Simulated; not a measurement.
NaAl₈Ga₈N₁₆ (cell with a defect)

The calculation's input:

```
crystal:
  lattice:
    - [-6.3365469572, 0.0, -4.4631407452]
    - [6.3365469572, 0.0, -4.4631407452]
    - [0.0, -6.3365469572, 4.4631407452]
  atoms:
    - { symbol: Al, position: [1.0, 0.75, 0.25] }
    - { symbol: Al, position: [0.25, 0.0, 0.75] }
    - { symbol: Al, position: [0.25, 0.5, 0.25] }
    - { symbol: Al, position: [0.75, 0.0, 0.25] }
    - { symbol: Al, position: [1.0, 0.25, 0.75], spin: 0.091 }
    - { symbol: Al, position: [0.5, 0.75, 0.75], spin: 0.091 }
    - { symbol: Al, position: [0.5, 0.25, 0.25] }
    - { symbol: Al, position: [0.75, 0.5, 0.75] }
    - { symbol: Ga, position: [0.75, 0.75, 0.5], spin: 0.091 }
    - { symbol: Ga, position: [0.0, 0.0, 0.0], spin: 0.091 }
    - { symbol: Ga, position: [0.0, 0.5, 0.5] }
    - { symbol: Ga, position: [0.5, 0.0, 0.5], spin: 0.091 }
    - { symbol: Ga, position: [0.75, 0.25, 0.0], spin: 0.091 }
    - { symbol: Ga, position: [0.25, 0.75, 0.0] }
    - { symbol: Ga, position: [0.25, 0.25, 0.5] }
    - { symbol: Ga, position: [0.5, 0.5, 0.0] }
    - { symbol: "N", position: [0.0058625417, 0.7558625417, 0.5] }
    - { symbol: "N", position: [0.2558625417, 0.0058625417, 0.0] }
    - { symbol: "N", position: [0.2558625417, 0.5058625417, 0.5] }
    - { symbol: "N", position: [0.7558625417, 0.0058625417, 0.5], spin: 0.091 }
    - { symbol: "N", position: [0.0058625417, 0.2558625417, 0.0], spin: 0.091 }
    - { symbol: "N", position: [0.5058625417, 0.7558625417, 0.0] }
    - { symbol: "N", position: [0.5058625417, 0.2558625417, 0.5] }
    - { symbol: "N", position: [0.7558625417, 0.5058625417, 0.0] }
    - { symbol: "N", position: [0.9941374583, 0.9941374583, 0.25] }
    - { symbol: "N", position: [0.2441374583, 0.2441374583, 0.75] }
    - { symbol: "N", position: [0.2441374583, 0.7441374583, 0.25] }
    - { symbol: "N", position: [0.7441374583, 0.2441374583, 0.25] }
    - { symbol: "N", position: [0.9941374583, 0.4941374583, 0.75] }
    - { symbol: "N", position: [0.4941374583, 0.9941374583, 0.75], spin: 0.091 }
    - { symbol: "N", position: [0.4941374583, 0.4941374583, 0.25] }
    - { symbol: "N", position: [0.7441374583, 0.7441374583, 0.75], spin: 0.091 }
    - { symbol: Na, position: [0.75, 0.0, 0.75], spin: 0.091 }
  host:
    lattice:
      - [3.1682734786, 0.0, 0.0]
      - [0.0, 3.1682734786, 0.0]
      - [0.0, 0.0, 4.4631407452]
    atoms:
      - { symbol: Al, position: [0.5, 0.5, 0.5] }
      - { symbol: Ga, position: [0.0, 0.0, 0.0] }
      - { symbol: "N", position: [0.5, 0.0, 0.7382749166] }
      - { symbol: "N", position: [0.0, 0.5, 0.2617250834] }
basis:
  ecutwfc: 420
  xc_grid: 2
kpoints:
  mp_grid: { grid: [2, 2, 2], shift: [0.5, 0.5, 0.5] }
hamiltonian:
  xc: pbe
scf:
  occupations: { method: gaussian, width: 0.01 }
output:
  forces: true
  stress: false
  eigenvalues: true
  populations: true
  charged_corrections:
    defect_position: [0.75, 0.0, 0.75]
    epsilon: [[9.6244, 0.0, 0.0], [0.0, 9.6244, 0.0], [0.0, 0.0, 9.6691]]
  write_density: true
  write_potential: true
  elf: true
  volumetric_format: npy
magnetization:
  spin_polarized: true
relax:
  adjacent_minimum: "off"
  f_tol: 0.025
  max_steps: 45
```

Command:

```sh
dft run input.yaml --threads 4 --pin off --max-ram 6144MiB --backend cpu --events-out ev --progress --plain --runs-dir out
```

The fields are those of the relaxed geometry.

Spin-polarised.

Computed with an electronic-structure code, DFT PBE, scalar-relativistic, plane waves, PAW.

In a PAW calculation such maps are meaningful between the atoms, not at the nuclei.

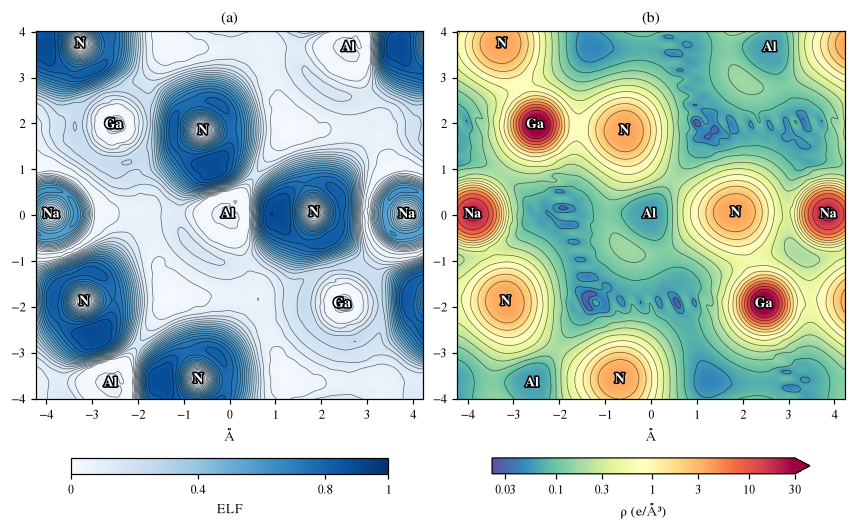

Figure 1. (a) electron localisation function; (b) valence electron density on the (100) plane of the calculation cell.

Describe what can be read from this map.

Answer.
- The plane passes through Al, Ga, N and Na nuclei.
- Al–N (1.87 Å): ρ at the midpoint is about 0.72 e/Å³; the ELF peaks at about 0.90 between the atoms.
- Ga–N (1.92 Å): the density is about 0.82 e/Å³ at the midpoint; the ELF peaks at about 0.85 in the valence shell of N, 0.6 Å from its nucleus, and is about 0.50 at the midpoint.
- Na–N (2.03 Å): the density is about 0.41 e/Å³ at the midpoint; the ELF peaks at about 0.80 in the valence shell of N, 0.6 Å from its nucleus, and is about 0.20 at the midpoint (no localised pair shows between them).
- Ga–N (2.09 Å): ρ is about 0.57 e/Å³ halfway; the ELF peaks at about 0.85 in the valence shell of N, 0.7 Å from its nucleus, and is about 0.45 at the midpoint.
- Between the atoms the lowest density in this plane is 0.02 e/Å³.
- The features right at Na lie inside the PAW spheres, where the map follows smoothed inner orbitals and isn't to be read closely.

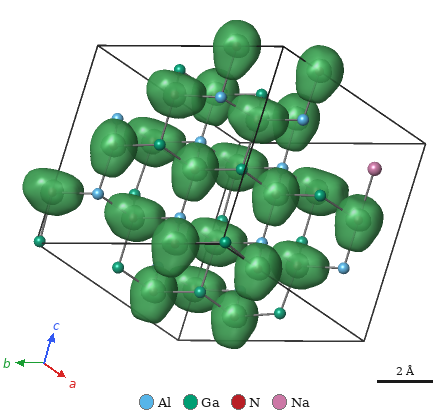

Figure 2. Isosurface of the ELF at 0.7 (green), seen at an oblique angle. Core shells and regions of very low density are left out. Sticks mark near contacts.

Describe the localisation domains.

Answer. At this value the surface marks out 16 regions on N in which the atom's valence shell and bonds are merged, counted in one cell of 33 atoms. Any copies at cell faces, edges or corners count once. Along the contacts the grid gives the following. Al–N (1.86 Å): the ELF peaks at about 0.90 between the atoms.

Does the calculation give a band gap?

Answer. It has no gap at the Fermi level in this calculation.

Run time: a run of the PBE relaxation behind this (33 atoms in its input) took 1.9 min of wall time on 4 threads of Arm Neoverse V1, with a peak memory of 1.2 GiB. The machine was shared, so the time is rough. The program was a development build.
